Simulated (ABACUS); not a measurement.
# Band-structure run of AlN (part 1 of 2)

The run: band-structure run of AlN (4 atoms in the cell). Method and program: Kohn-Sham DFT of a periodic cell, r2SCAN, SG15 ONCV 1.2 PBE, no spin polarisation (ABACUS 3.10.1).

The structure derives from a Materials Project entry. It belongs to a series of runs on one base structure; here: bands on the converged density.

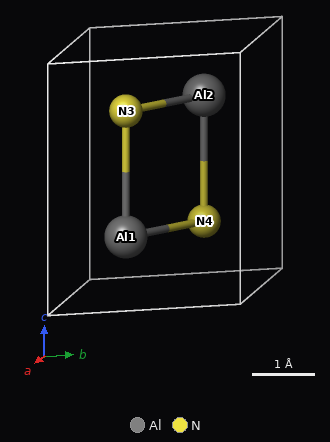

The structure (ball-and-stick view of the cell of the calculation, seen slightly off an axis; atoms are numbered from 1 in the order of the input). An atom can appear more than once, as a periodic image. Near neighbours in the periodic cell (some may lie outside the picture): Al has 5 N at 1.91 to 2.09 Å; N has 5 Al at 1.91 to 2.09 Å.

Summary

| quantity | value |
| --- | --- |
| outcome | converged |
| space group (tolerance 0.01 Å) | P6₃/mmc (194) |
| electrons treated | 32 |
| gap on the band path | 3.69 eV |
| hardware | 4 threads of Intel Xeon (Sapphire Rapids), 32 GiB of memory available, shared host |

Input file
```
INPUT_PARAMETERS
suffix              AlN
calculation         nscf
basis_type          pw
pseudo_dir          ./
symmetry            -1
dft_functional      MGGA_X_R2SCAN+MGGA_C_R2SCAN
ecutwfc             97.0
pseudo_rcut         7
nspin               1
nbands              26
ks_solver           dav
smearing_method     fd
smearing_sigma      0.00367493
scf_thr             1e-08
scf_nmax            100
mixing_type         broyden
mixing_beta         0.7
mixing_tau          1
init_chg            file
pw_diag_thr         1e-07
out_band            1
kpar                4
```

File STRU
```
ATOMIC_SPECIES
Al 26.9815 Al_ONCV_PBE-1.2.upf
N 14.0070 N_ONCV_PBE-1.2.upf

LATTICE_CONSTANT
1.8897261246

LATTICE_VECTORS
3.3121157418 0.0000000000 0.0000000000
-1.6560578709 2.8683763727 0.0000000000
0.0000000000 0.0000000000 4.1875630000

ATOMIC_POSITIONS
Direct

Al
0.0
2
0.6666666667 0.3333333333 0.2500000000 1 1 1
0.3333333333 0.6666666667 0.7500000000 1 1 1

N
0.0
2
0.6666666667 0.3333333333 0.7500000000 1 1 1
0.3333333333 0.6666666667 0.2500000000 1 1 1
```

File KPT
```
K_POINTS
12
Line
0.00000000 0.00000000 0.00000000 10 // G
0.50000000 0.00000000 0.00000000 10 // M
0.33333333 0.33333333 0.00000000 10 // K
0.00000000 0.00000000 0.00000000 10 // G
0.00000000 0.00000000 0.50000000 10 // A
0.50000000 0.00000000 0.50000000 10 // L
0.33333333 0.33333333 0.50000000 10 // H
0.00000000 0.00000000 0.50000000 1 // A
0.50000000 0.00000000 0.50000000 10 // L
0.50000000 0.00000000 0.00000000 1 // M
0.33333333 0.33333333 0.00000000 10 // K
0.33333333 0.33333333 0.50000000 1 // H
```

Launch command:
```bash
OMP_NUM_THREADS=1 mpirun -np 4 abacus > log
```

The program's output
```
ABACUS v3.10.1

               Atomic-orbital Based Ab-initio Computation at UStc

 ------------------------------------------------------------------------------------

 READING GENERAL INFORMATION
                           global_out_dir = OUT.AlN/
                           global_in_card = INPUT
                               pseudo_dir = ./
                              orbital_dir =
                                    DSIZE = 4
                                    GSIZE = 1

 READING UNITCELL INFORMATION
                                    ntype = 2
                  lattice constant (Bohr) = 1.88973
              lattice constant (Angstrom) = 1

 READING ATOM TYPE 1
                               atom label = Al
                      L=0, number of zeta = 1
                      L=1, number of zeta = 1
                      L=2, number of zeta = 1
             number of atom for this type = 2

 READING ATOM TYPE 2
                               atom label = N
                      L=0, number of zeta = 1
                      L=1, number of zeta = 1
                      L=2, number of zeta = 1
             number of atom for this type = 2

                        TOTAL ATOM NUMBER = 4
DIRECT COORDINATES
    atom                   x                   y                   z     mag                  vx                  vy                  vz
taud_Al1            0.6666666667        0.3333333333        0.2500000000  0.0000        0.0000000000        0.0000000000        0.0000000000
taud_Al2            0.3333333333        0.6666666667        0.7500000000  0.0000        0.0000000000        0.0000000000        0.0000000000
taud_N1            0.6666666667        0.3333333333        0.7500000000  0.0000        0.0000000000        0.0000000000        0.0000000000
taud_N2            0.3333333333        0.6666666667        0.2500000000  0.0000        0.0000000000        0.0000000000        0.0000000000

                          Volume (Bohr^3) = 268.472
                             Volume (A^3) = 39.7835

 Lattice vectors: (Cartesian coordinate: in unit of a_0)
             +3.31212                  +0                  +0
             -1.65606            +2.86838                  +0
                   +0                  +0            +4.18756
 Reciprocal vectors: (Cartesian coordinate: in unit of 2 pi/a_0)
            +0.301922           +0.174315                  -0
                   -0           +0.348629                  -0
                   +0                  -0           +0.238802
 The esolver type has been set to : ksdft_pw

                PAO radial cut off (Bohr) = 7

 Read in pseudopotential file is Al_ONCV_PBE-1.2.upf
                     pseudopotential type = NC
          exchange-correlation functional = PBE
                 nonlocal core correction = 0
                        valence electrons = 11
                                     lmax = 1
                           number of zeta = 0
                     number of projectors = 4
                           L of projector = 0
                           L of projector = 0
                           L of projector = 1
                           L of projector = 1
 XC functional updated to : MGGA_X_R2SCAN+MGGA_C_R2SCAN
          exchange-correlation functional = MGGA_X_R2SCAN+MGGA_C_R2SCAN
                PAO radial cut off (Bohr) = 7

 Read in pseudopotential file is N_ONCV_PBE-1.2.upf
                     pseudopotential type = NC
          exchange-correlation functional = PBE
                 nonlocal core correction = 0
                        valence electrons = 5
                                     lmax = 1
                           number of zeta = 0
                     number of projectors = 4
                           L of projector = 0
                           L of projector = 0
                           L of projector = 1
                           L of projector = 1
 XC functional updated to : MGGA_X_R2SCAN+MGGA_C_R2SCAN
          exchange-correlation functional = MGGA_X_R2SCAN+MGGA_C_R2SCAN
     initial pseudo atomic orbital number = 0

 SETUP THE ELECTRONS NUMBER
            electron number of element Al = 11
      total electron number of element Al = 22
             electron number of element N = 5
       total electron number of element N = 10
            AUTOSET number of electrons:  = 32
                           occupied bands = 16
                                   NBANDS = 26
                                   NLOCAL = 36

%%%%%%%%%%%%%%%%%%%%%%%%%%%%%%%%%%%%%%%%%%%%%%%%%%%%%%%%%%%%%%%%%%%%%%%%%%%%%%%%%%%%%%%%%%%%%%%%%%%%%%%%%%
 Warning: the number of valence electrons in pseudopotential > 3 for Al: [Ne] 3s2 3p1
 Pseudopotentials with additional electrons can yield (more) accurate outcomes, but may be less efficient.
 If you're confident that your chosen pseudopotential is appropriate, you can safely ignore this warning.
%%%%%%%%%%%%%%%%%%%%%%%%%%%%%%%%%%%%%%%%%%%%%%%%%%%%%%%%%%%%%%%%%%%%%%%%%%%%%%%%%%%%%%%%%%%%%%%%%%%%%%%%%%

 SETUP THE PLANE WAVE BASIS
 energy cutoff for charge/potential (unit:Ry) = 388
            fft grid for charge/potential = [ 40, 40, 50 ]
                        fft grid division = [ 1, 1, 1 ]
        big fft grid for charge/potential = [ 40, 40, 50 ]
                                     nbxx = 80000
                                     nrxx = 80000

 SETUP PLANE WAVES FOR CHARGE/POTENTIAL
                    number of plane waves = 34639
                         number of sticks = 1039

 PARALLEL PW FOR CHARGE/POTENTIAL
     PROC   COLUMNS(POT)             PW
        1           1039          34639
 --------------- sum -------------------
        1           1039          34639
                            number of |g| = 1614
                                  max |g| = 35.0929
                                  min |g| = 0

----------- Double Check Mixing Parameters Begin ------------
mixing_type: broyden
mixing_beta: 0.7
mixing_gg0: 1
mixing_gg0_min: 0.1
mixing_ndim: 8
----------- Double Check Mixing Parameters End ------------

 SETUP K-POINTS
                                    nspin = 1
                                   nkstot = 93
K-POINTS DIRECT COORDINATES
 KPOINTS    DIRECT_X    DIRECT_Y    DIRECT_Z  WEIGHT
       1  0.00000000  0.00000000  0.00000000  1.0000
       2  0.05000000  0.00000000  0.00000000  1.0000
       3  0.10000000  0.00000000  0.00000000  1.0000
       4  0.15000000  0.00000000  0.00000000  1.0000
       5  0.20000000  0.00000000  0.00000000  1.0000
       6  0.25000000  0.00000000  0.00000000  1.0000
       7  0.30000000  0.00000000  0.00000000  1.0000
       8  0.35000000  0.00000000  0.00000000  1.0000
       9  0.40000000  0.00000000  0.00000000  1.0000
      10  0.45000000  0.00000000  0.00000000  1.0000
      11  0.50000000  0.00000000  0.00000000  1.0000
      12  0.48333333  0.03333333  0.00000000  1.0000
      13  0.46666667  0.06666667  0.00000000  1.0000
      14  0.45000000  0.10000000  0.00000000  1.0000
      15  0.43333333  0.13333333  0.00000000  1.0000
      16  0.41666666  0.16666666  0.00000000  1.0000
      17  0.40000000  0.20000000  0.00000000  1.0000
      18  0.38333333  0.23333333  0.00000000  1.0000
      19  0.36666666  0.26666666  0.00000000  1.0000
      20  0.35000000  0.30000000  0.00000000  1.0000
      21  0.33333333  0.33333333  0.00000000  1.0000
      22  0.30000000  0.30000000  0.00000000  1.0000
      23  0.26666666  0.26666666  0.00000000  1.0000
      24  0.23333333  0.23333333  0.00000000  1.0000
      25  0.20000000  0.20000000  0.00000000  1.0000
      26  0.16666666  0.16666666  0.00000000  1.0000
      27  0.13333333  0.13333333  0.00000000  1.0000
      28  0.10000000  0.10000000  0.00000000  1.0000
      29  0.06666667  0.06666667  0.00000000  1.0000
      30  0.03333333  0.03333333  0.00000000  1.0000
[... 63 further k points ...]

           k-point number in this process = 24
       minimum distributed K point number = 23

[... K-POINTS CARTESIAN COORDINATES: 24 rows ...]

[... K-POINTS DIRECT COORDINATES: 24 rows ...]

 SETUP PLANE WAVES FOR WAVE FUNCTIONS
     energy cutoff for wavefunc (unit:Ry) = 97
              fft grid for wave functions = [ 40, 40, 50 ]
                    number of plane waves = 5283
                         number of sticks = 301

 PARALLEL PW FOR WAVE FUNCTIONS
     PROC   COLUMNS(POT)             PW
        1            301           5283
 --------------- sum -------------------
        1            301           5283

 SETUP NONLOCAL PSEUDOPOTENTIALS IN PLANE WAVE BASIS
 Al non-local projectors:
 projector 1 L=0
 projector 2 L=0
 projector 3 L=1
 projector 4 L=1
 N non-local projectors:
 projector 1 L=0
 projector 2 L=0
 projector 3 L=1
 projector 4 L=1
      TOTAL NUMBER OF NONLOCAL PROJECTORS = 32

 Init Non-Local PseudoPotential table :
 Init Non-Local-Pseudopotential done.

                                     npwx = 4353

 -------------------------------------------
 NONSELF-CONSISTENT
 -------------------------------------------
                                 init_chg = file
 try to read charge from file
 Read in the charge density: OUT.AlN//AlN-CHARGE-DENSITY.restart
 try to read kinetic energy density from file
 Read in the kinetic energy density: OUT.AlN//AlN-TAU-DENSITY.restart

 PW ALGORITHM --------------- ION=   1  ELEC=   1--------------------------------

 k(1/93) Iter steps (avg)=15 threshold=1e-07
 k(2/93) Iter steps (avg)=15 threshold=1e-07
 k(3/93) Iter steps (avg)=15 threshold=1e-07
 k(4/93) Iter steps (avg)=15 threshold=1e-07

 k(5/93) Iter steps (avg)=16 threshold=1e-07

 k(6/93) Iter steps (avg)=18 threshold=1e-07
```
